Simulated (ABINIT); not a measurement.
# Phonon calculation of SmS (part 2 of 3)

The same run, continued: SmS (Fm-3m, 2 atoms in the cell); Kohn-Sham DFT of a periodic cell, LDA, JTH PAW LDA v2.0, spin-polarised (ABINIT 10.8.3); cutoff 544.23 eV, 4×4×4 k-mesh, fermi-dirac of 0.05 eV, collinear spins. The structure derives from an entry of the Crystallography Open Database.

Geometry of the input (Å; fractional positions):
```
0.0000  2.8087  2.8087
2.8087  0.0000  2.8087
2.8087  2.8087  0.0000
Sm 0.5000  0.5000  0.5000
S  0.0000  0.0000  0.0000
```

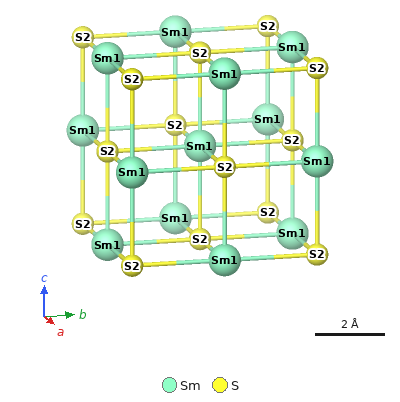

Fig. 1: The structure as given in the input (ball-and-stick view of the cell 4 times as large as that of the calculation, set on its symmetry axes, seen slightly off an axis; atoms are numbered from 1 in the order of the input).

The program's output, continued:
```
                       1.000000  1.000000  1.000000  1.000000  1.000000  1.000000
                       1.000000  1.000000  1.000000  1.000000  1.000000  0.000000
                       0.000000  0.000000  0.000000  0.000000  0.000000  0.000000
                       0.000000  0.000000  0.000000  0.000000  0.000000  0.000000
                       1.000000  1.000000  1.000000  1.000000  1.000000  1.000000
                       1.000000  1.000000  1.000000  1.000000  1.000000  0.000000
                       0.000000  0.000000  0.000000  0.000000  0.000000  0.000000
                       0.000000  0.000000  0.000000  0.000000  0.000000  0.000000
                       1.000000  1.000000  1.000000  1.000000  1.000000  1.000000
                       1.000000  1.000000  1.000000  1.000000  1.000000  0.000000
                       0.000000  0.000000  0.000000  0.000000  0.000000  0.000000
                       0.000000  0.000000  0.000000  0.000000  0.000000  0.000000
                       1.000000  1.000000  1.000000  1.000000  1.000000  1.000000
                       1.000000  1.000000  1.000000  1.000000  1.000000  0.000000
                       0.000000  0.000000  0.000000  0.000000  0.000000  0.000000
                       0.000000  0.000000  0.000000  0.000000  0.000000  0.000000
                       1.000000  1.000000  1.000000  1.000000  1.000000  1.000000
                       1.000000  1.000000  1.000000  1.000000  1.000000  0.000000
                       0.000000  0.000000  0.000000  0.000000  0.000000  0.000000
                       0.000000  0.000000  0.000000  0.000000  0.000000  0.000000
                       1.000000  1.000000  1.000000  1.000000  1.000000  1.000000
                       1.000000  1.000000  1.000000  1.000000  1.000000  0.000000
                       0.000000  0.000000  0.000000  0.000000  0.000000  0.000000
                       0.000000  0.000000  0.000000  0.000000  0.000000  0.000000
                       1.000000  1.000000  1.000000  1.000000  1.000000  1.000000
                       1.000000  1.000000  1.000000  1.000000  1.000000  0.000000
                       0.000000  0.000000  0.000000  0.000000  0.000000  0.000000
                       0.000000  0.000000  0.000000  0.000000  0.000000  0.000000
                       1.000000  1.000000  1.000000  1.000000  1.000000  1.000000
                       1.000000  1.000000  1.000000  1.000000  1.000000  0.000000
                       0.000000  0.000000  0.000000  0.000000  0.000000  0.000000
                       0.000000  0.000000  0.000000  0.000000  0.000000  0.000000
                       1.000000  1.000000  1.000000  1.000000  1.000000  1.000000
                       1.000000  1.000000  1.000000  1.000000  1.000000  0.000000
                       0.000000  0.000000  0.000000  0.000000  0.000000  0.000000
                       0.000000  0.000000  0.000000  0.000000  0.000000  0.000000
                       1.000000  1.000000  1.000000  1.000000  1.000000  1.000000
                       1.000000  1.000000  1.000000  1.000000  1.000000  0.000000
                       0.000000  0.000000  0.000000  0.000000  0.000000  0.000000
                       0.000000  0.000000  0.000000  0.000000  0.000000  0.000000
                       1.000000  1.000000  1.000000  1.000000  1.000000  1.000000
                       1.000000  1.000000  1.000000  1.000000  1.000000  0.000000
                       0.000000  0.000000  0.000000  0.000000  0.000000  0.000000
                       0.000000  0.000000  0.000000  0.000000  0.000000  0.000000
                       1.000000  1.000000  1.000000  1.000000  1.000000  1.000000
                       1.000000  1.000000  1.000000  1.000000  1.000000  0.000000
                       0.000000  0.000000  0.000000  0.000000  0.000000  0.000000
                       0.000000  0.000000  0.000000  0.000000  0.000000  0.000000
                       1.000000  1.000000  1.000000  1.000000  1.000000  1.000000
                       1.000000  1.000000  1.000000  1.000000  1.000000  0.000000
                       0.000000  0.000000  0.000000  0.000000  0.000000  0.000000
                       0.000000  0.000000  0.000000  0.000000  0.000000  0.000000
                       1.000000  1.000000  1.000000  1.000000  1.000000  1.000000
                       1.000000  1.000000  1.000000  1.000000  1.000000  0.000000
                       0.000000  0.000000  0.000000  0.000000  0.000000  0.000000
                       0.000000  0.000000  0.000000  0.000000  0.000000  0.000000
                       prtocc : prtvol=0, do not print more k-points.
           occopt           3
        optdriver1          0
        optdriver2          1
        pawecutdg      4.00000000E+01 Hartree
           prtden           0
        prtebands           0
           prteig           0
            prtwf1          1
            prtwf2          0
           rfphon1          0
           rfphon2          1
            rprim      0.0000000000E+00  7.0710678120E-01  7.0710678120E-01
                       7.0710678120E-01  0.0000000000E+00  7.0710678120E-01
                       7.0710678120E-01  7.0710678120E-01  0.0000000000E+00
           shiftk      5.00000000E-01  5.00000000E-01  5.00000000E-01
          spgroup         225
           spinat      0.0000000000E+00  0.0000000000E+00  5.0000000000E+00
                       0.0000000000E+00  0.0000000000E+00  0.0000000000E+00
           tolsym      1.00000000E-06
           tolvrs1     1.00000000E-11
           tolvrs2     1.00000000E-08
           tolwfr1     1.00000000E-14
           tolwfr2     0.00000000E+00
           tsmear      1.83746611E-03 Hartree
            typat      1  2
           useylm           1
                       outvars : Printing only first  50 k-points.
           xangst      2.8086503581E+00  2.8086503581E+00  2.8086503581E+00
                       0.0000000000E+00  0.0000000000E+00  0.0000000000E+00
            xcart      5.3075799603E+00  5.3075799603E+00  5.3075799603E+00
                       0.0000000000E+00  0.0000000000E+00  0.0000000000E+00
             xred      5.0000000000E-01  5.0000000000E-01  5.0000000000E-01
                       0.0000000000E+00  0.0000000000E+00  0.0000000000E+00
            znucl       62.00000   16.00000

================================================================================

 chkinp: Checking input parameters for consistency, jdtset=   1.

 chkinp: Checking input parameters for consistency, jdtset=   2.

================================================================================
== DATASET  1 ==================================================================

--- !DatasetInfo
iteration_state: {dtset: 1, }
dimensions: {natom: 2, nkpt: 10, mband: 24, nsppol: 2, nspinor: 1, nspden: 2, mpw: 1288, }
cutoff_energies: {ecut:  20.0, pawecutdg:  40.0, }
electrons: {nelect:   2.20000000E+01, charge:   0.00000000E+00, occopt:   3.00000000E+00, tsmear:   1.83746611E-03, }
meta: {optdriver: 0, ionmov: 0, optcell: 0, iscf: 17, paral_kgb: 0, }
...

 Exchange-correlation functional for the present dataset will be:
  LDA: Perdew-Wang 92 LSD fit to Ceperley-Alder data - ixc=7
  J.P.Perdew and Y.Wang, PRB 45, 13244 (1992)

 Real(R)+Recip(G) space primitive vectors, cartesian coordinates (Bohr,Bohr^-1):
 R(1)=  0.0000000  5.3075800  5.3075800  G(1)= -0.0942049  0.0942049  0.0942049
 R(2)=  5.3075800  0.0000000  5.3075800  G(2)=  0.0942049 -0.0942049  0.0942049
 R(3)=  5.3075800  5.3075800  0.0000000  G(3)=  0.0942049  0.0942049 -0.0942049
 Unit cell volume ucvol=  2.9903335E+02 bohr^3
 Angles (23,13,12)=  6.00000000E+01  6.00000000E+01  6.00000000E+01 degrees

 Coarse grid specifications (used for wave-functions):

 getcut: wavevector=  0.0000  0.0000  0.0000  ngfft=  32  32  32
         ecut(hartree)=     20.000   => boxcut(ratio)=   2.11767

 Fine grid specifications (used for densities):

 getcut: wavevector=  0.0000  0.0000  0.0000  ngfft=  45  45  45
         ecut(hartree)=     40.000   => boxcut(ratio)=   2.05895

--- Pseudopotential description ------------------------------------------------
- pspini: atom type   1  psp file is ./Sm.LDA_PW-JTH.xml
 Pseudopotential format is: paw10
 basis_size (lnmax)=  8 (lmn_size= 32), orbitals=   0   0   1   1   2   2   3   3
 Spheres core radius: rc_sph= 2.50924314
 Shapefunction is SIN type: shapef(r)=[sin(pi*r/rshp)/(pi*r/rshp)]**2
 Radius for shape functions =  2.31750691
 Compensation charge density is not taken into account in XC energy/potential

- pspini: atom type   2  psp file is ./S.LDA_PW-JTH.xml
 Pseudopotential format is: paw10
 basis_size (lnmax)=  4 (lmn_size=  8), orbitals=   0   0   1   1
 Spheres core radius: rc_sph= 1.90380259
 Shapefunction is SIN type: shapef(r)=[sin(pi*r/rshp)/(pi*r/rshp)]**2
 Radius for shape functions =  1.40128485
 Compensation charge density is not taken into account in XC energy/potential

   1.59290785E+03                                ecore*ucvol(ha*bohr**3)
--------------------------------------------------------------------------------

================================================================================

--- !BeginCycle
iteration_state: {dtset: 1, }
solver: {iscf: 17, nstep: 80, nline: 6, wfoptalg: 10, }
tolerances: {tolwfr: 1.00E-14, tolvrs: 1.00E-11, }
...

     iter   Etot(hartree)      deltaE(h)  residm     nres2   difmagsph maxmagsph
 ETOT  1  -94.328567523464    -9.433E+01 1.705E+00 4.560E+02 7.565E-01 7.565E-01
 ETOT  2  -108.13066353240    -1.380E+01 1.364E-01 3.447E+03 7.515E-01 4.998E-03
 ETOT  3  -94.622412747641     1.351E+01 4.740E-02 1.350E+03 1.994E+00 1.999E+00
 ETOT  4  -93.423383250691     1.199E+00 2.083E+00 5.785E+02 1.513E+00 4.858E-01
 ETOT  5  -93.383624916740     3.976E-02 3.072E-03 6.362E+02 3.531E-02 4.505E-01
 ETOT  6  -93.384991841773    -1.367E-03 1.249E-05 6.414E+02 8.996E-04 4.514E-01
 ETOT  7  -93.296722794538     8.827E-02 1.878E-03 6.032E+02 4.092E-02 4.923E-01
 ETOT  8  -94.187730963642    -8.910E-01 2.630E+00 1.327E+03 1.496E+00 1.988E+00
 ETOT  9  -93.216520154718     9.712E-01 1.474E-02 1.176E+03 2.218E-01 2.210E+00
 ETOT 10  -92.850064651515     3.665E-01 3.831E-02 5.125E+02 2.597E+00 4.807E+00
 ETOT 11  -92.709924006800     1.401E-01 5.863E-01 2.579E+01 8.590E-01 3.948E+00
 ETOT 12  -92.735918226616    -2.599E-02 2.457E-04 3.145E+01 5.248E-02 3.895E+00
 ETOT 13  -92.800501409556    -6.458E-02 9.676E-03 6.813E+01 5.269E-01 3.368E+00
 ETOT 14  -92.729466123658     7.104E-02 1.648E-02 2.913E+01 8.973E-01 4.265E+00
 ETOT 15  -92.716989406958     1.248E-02 1.473E-02 5.101E+01 1.058E+00 5.323E+00
 ETOT 16  -92.771118251439    -5.413E-02 2.883E-02 3.426E+01 1.254E+00 4.069E+00
 ETOT 17  -92.746590903611     2.453E-02 4.721E-03 2.764E+01 5.873E-01 4.656E+00
 ETOT 18  -92.735769263291     1.082E-02 3.434E-02 8.004E+01 8.959E-01 5.552E+00
 ETOT 19  -92.778386022634    -4.262E-02 4.699E-02 1.674E+01 2.545E-01 5.807E+00
 ETOT 20  -92.804825895854    -2.644E-02 1.979E-02 3.152E+01 1.953E-01 6.002E+00
 ETOT 21  -92.787013481238     1.781E-02 9.759E-03 1.474E+01 1.083E-01 5.893E+00
 ETOT 22  -92.792377198081    -5.364E-03 6.382E-04 1.711E+01 3.149E-02 5.925E+00
 ETOT 23  -92.784603788179     7.773E-03 3.953E-03 9.621E+00 5.867E-02 5.866E+00
 ETOT 24  -92.775949286649     8.655E-03 3.609E-03 3.615E+00 1.075E-01 5.759E+00
 ETOT 25  -92.773833259522     2.116E-03 9.241E-03 1.116E+00 3.953E-01 5.363E+00
 ETOT 26  -92.772828633898     1.005E-03 2.008E-03 9.731E-02 1.888E-01 5.552E+00
 ETOT 27  -92.772809874858     1.876E-05 3.396E-05 9.537E-03 3.686E-02 5.515E+00
 ETOT 28  -92.772810620118    -7.453E-07 6.771E-06 4.751E-04 1.099E-02 5.504E+00
 ETOT 29  -92.772814492039    -3.872E-06 2.985E-06 2.871E-03 8.139E-03 5.496E+00
 ETOT 30  -92.772813478873     1.013E-06 2.654E-07 1.153E-03 3.689E-03 5.500E+00
 ETOT 31  -92.772812741725     7.371E-07 1.679E-06 2.090E-04 7.739E-03 5.508E+00
 ETOT 32  -92.772812651525     9.020E-08 2.968E-07 1.732E-05 2.775E-03 5.505E+00
 ETOT 33  -92.772812659454    -7.929E-09 1.891E-08 3.686E-06 9.437E-04 5.506E+00
 ETOT 34  -92.772812660647    -1.193E-09 3.506E-09 9.400E-08 3.228E-04 5.506E+00
 ETOT 35  -92.772812661527    -8.796E-10 1.944E-10 1.386E-07 2.237E-05 5.506E+00
 ETOT 36  -92.772812661566    -3.988E-11 2.456E-11 2.994E-08 1.714E-05 5.506E+00
 ETOT 37  -92.772812661558     8.768E-12 3.983E-11 4.635E-09 3.717E-05 5.506E+00
 ETOT 38  -92.772812661560    -1.961E-12 3.560E-12 1.240E-10 8.522E-06 5.506E+00
 ETOT 39  -92.772812661560    -3.837E-13 4.467E-13 1.352E-10 3.337E-06 5.506E+00
 ETOT 40  -92.772812661560    -5.684E-14 1.127E-13 3.612E-12 1.586E-06 5.506E+00
 ETOT 41  -92.772812661561    -5.258E-13 2.091E-14 2.378E-12 9.724E-08 5.506E+00
 ETOT 42  -92.772812661560     2.842E-13 9.832E-15 5.186E-13 1.640E-07 5.506E+00

 At SCF step   42  max residual=  9.83E-15 < tolwfr=  1.00E-14 AND nres2   =  5.19E-13 < tolvrs=  1.00E-11 =>converged.

 Cartesian components of stress tensor (hartree/bohr^3)
  sigma(1 1)=  3.27898666E-06  sigma(3 2)=  0.00000000E+00
  sigma(2 2)=  3.27898666E-06  sigma(3 1)=  0.00000000E+00
  sigma(3 3)=  3.27898666E-06  sigma(2 1)=  0.00000000E+00

--- !ResultsGS
iteration_state: {dtset: 1, }
comment   : Summary of ground state results
lattice_vectors:
- [  0.0000000,   5.3075800,   5.3075800, ]
- [  5.3075800,   0.0000000,   5.3075800, ]
- [  5.3075800,   5.3075800,   0.0000000, ]
lattice_lengths: [   7.50605,    7.50605,    7.50605, ]
lattice_angles: [ 60.000,  60.000,  60.000, ] # degrees, (23, 13, 12)
lattice_volume:   2.9903335E+02
convergence: {deltae:  2.842E-13, res2:  5.186E-13, residm:  9.832E-15, diffor: null, }
etotal    :  -9.27728127E+01
entropy   :   0.00000000E+00
fermie    :   2.24317479E-01
cartesian_stress_tensor: # hartree/bohr^3
- [  3.27898666E-06,   0.00000000E+00,   0.00000000E+00, ]
- [  0.00000000E+00,   3.27898666E-06,   0.00000000E+00, ]
- [  0.00000000E+00,   0.00000000E+00,   3.27898666E-06, ]
pressure_GPa:  -9.6471E-02
xred      :
- [  5.0000E-01,   5.0000E-01,   5.0000E-01, Sm]
- [  0.0000E+00,   0.0000E+00,   0.0000E+00,  S]
cartesian_forces: # hartree/bohr
- [ -0.00000000E+00,  -0.00000000E+00,  -0.00000000E+00, ]
- [ -0.00000000E+00,  -0.00000000E+00,  -0.00000000E+00, ]
force_length_stats: {min:   0.00000000E+00, max:   0.00000000E+00, mean:   0.00000000E+00, }
...

 Integrated electronic and magnetization densities in atomic spheres:
 ------------------------------------------------------------------------------------------------------------
 Radius=ratsph(iatom), smearing ratsm=  0.0000. Diff(up-dn)=approximate z local magnetic moment.
    Atom    Radius    up_density   dn_density  Total(up+dn)  Diff(up-dn)
    1 Sm   2.50924     9.518980     4.013358     13.532338     5.505622
    2  S   1.90380     1.780332     1.837809      3.618140    -0.057477
 ------------------------------------------------------------------------------------------------------------
  Sum:                11.299311     5.851166     17.150478     5.448145
 Total magnetization (from the atomic spheres):                5.448145
 Total magnetization (exact up - dn):                          5.744063

================================================================================

 ----iterations are completed or convergence reached----

 Mean square residual over all n,k,spin=   39.392E-16; max=  98.317E-16
 reduced coordinates (array xred) for    2 atoms
       0.500000000000      0.500000000000      0.500000000000
       0.000000000000      0.000000000000      0.000000000000
 rms dE/dt=  0.0000E+00; max dE/dt=  0.0000E+00; dE/dt below (all hartree)
    1       0.000000000000      0.000000000000      0.000000000000
    2       0.000000000000      0.000000000000      0.000000000000

 cartesian coordinates (angstrom) at end:
    1      2.80865035813336     2.80865035813337     2.80865035813336
    2      0.00000000000000     0.00000000000000     0.00000000000000

 cartesian forces (hartree/bohr) at end:
    1     -0.00000000000000    -0.00000000000000    -0.00000000000000
    2     -0.00000000000000    -0.00000000000000    -0.00000000000000
 frms,max,avg= 0.0000000E+00 0.0000000E+00   0.000E+00  0.000E+00  0.000E+00 h/b
```

Time and hardware: the LDA phonon run behind this took 76 s on 4 MPI ranks of Intel Xeon 6975P-C (Granite Rapids). The host was shared with other jobs, which can slow a run.
